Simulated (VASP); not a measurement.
The VASP input:

INCAR:
```
SYSTEM = TlCl
PREC = Accurate
ENCUT = 520
EDIFF = 1E-6
ISMEAR = -1
SIGMA = 0.05
LREAL = .False.
LASPH = .True.
NELM = 100
ALGO = Normal
ISIF = 2
LWAVE = .False.
LCHARG = .False.
GGA = RP
NBANDS = 17
```

KPOINTS:
```
regular mesh
0
Gamma
  7 7 7
  0 0 0
```

POSCAR:
```
TlCl
1.0
    0.0000000000      3.2195507644      3.2195507644
    3.2195507644      0.0000000000      3.2195507644
    3.2195507644      3.2195507644      0.0000000000
Tl Cl
1 1
Direct
    0.0000000000      0.0000000000      0.0000000000
    0.5000000000      0.5000000000      0.5000000000
```

KPOINTS_OPT:
```
path GXWKGLUWLK,UX
20
line-mode
reciprocal
 0.0000000000  0.0000000000  0.0000000000  G
 0.5000000000  0.0000000000  0.5000000000  X

 0.5000000000  0.0000000000  0.5000000000  X
 0.5000000000  0.2500000000  0.7500000000  W

 0.5000000000  0.2500000000  0.7500000000  W
 0.3750000000  0.3750000000  0.7500000000  K

 0.3750000000  0.3750000000  0.7500000000  K
 0.0000000000  0.0000000000  0.0000000000  G

 0.0000000000  0.0000000000  0.0000000000  G
 0.5000000000  0.5000000000  0.5000000000  L

 0.5000000000  0.5000000000  0.5000000000  L
 0.6250000000  0.2500000000  0.6250000000  U

 0.6250000000  0.2500000000  0.6250000000  U
 0.5000000000  0.2500000000  0.7500000000  W

 0.5000000000  0.2500000000  0.7500000000  W
 0.5000000000  0.5000000000  0.5000000000  L

 0.5000000000  0.5000000000  0.5000000000  L
 0.3750000000  0.3750000000  0.7500000000  K

 0.6250000000  0.2500000000  0.6250000000  U
 0.5000000000  0.0000000000  0.5000000000  X
```

System: rocksalt TlCl, space group Fm-3m (No. 225), 2 atoms in the primitive cell.

Method: RPBE, VASP PAW PBE potentials, release 64 (Tl_d, Cl), no spin polarisation, no spin-orbit coupling, 7×7×7 k mesh, 520 eV cutoff, Fermi-Dirac smearing of 0.05 eV (VASP).

What will the band structure and density of states look like? The path is Γ–X–W–K–Γ–L–U–W–L–K|U–X.

The bands leave a gap. The gap along this path is 2.64 eV and direct: both edges lie at L. The top valence level at L is a single band, not degenerate (spin aside). The top valence band spans 2.3 eV and the lowest conduction band 4.4 eV. The direct gaps are 5.87 eV at U, 7.43 eV at X and 2.64 eV at L.

The PAW data sets were made with another functional. Spin-orbit coupling is left out, which matters for Tl. The usual form of TlCl is CsCl-type.

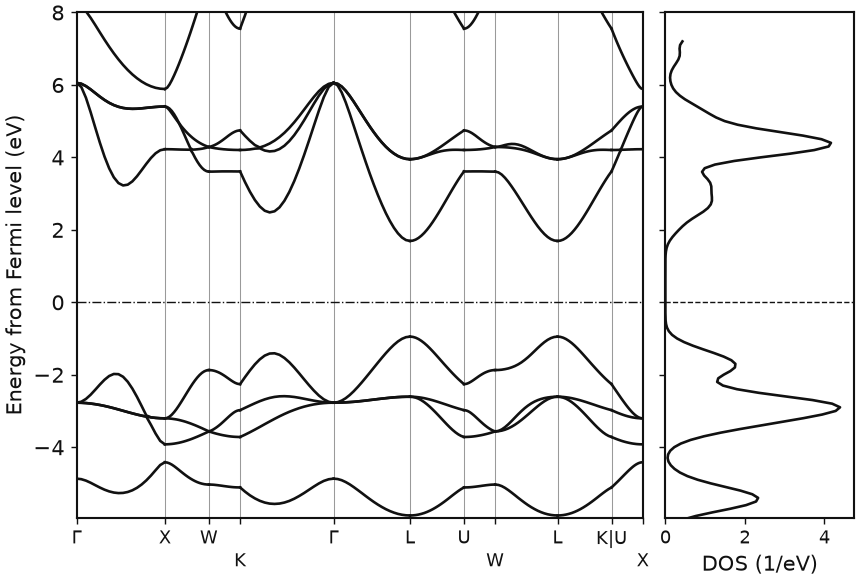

Band structure and density of states. Energies are counted from the Fermi level. The DOS curve is built from the levels of the k mesh with Gaussians 0.55 eV wide, which also blur the band edges; ripples of that width can come from the mesh.

The RPBE band structure behind this (2 atoms in its input) took 53 s (wall time) on one MPI rank of Intel Xeon 6975P-C (Granite Rapids). Launch command: `mpirun -np 1 vasp_std > vasp.out`. The host was shared, so the time is rough.
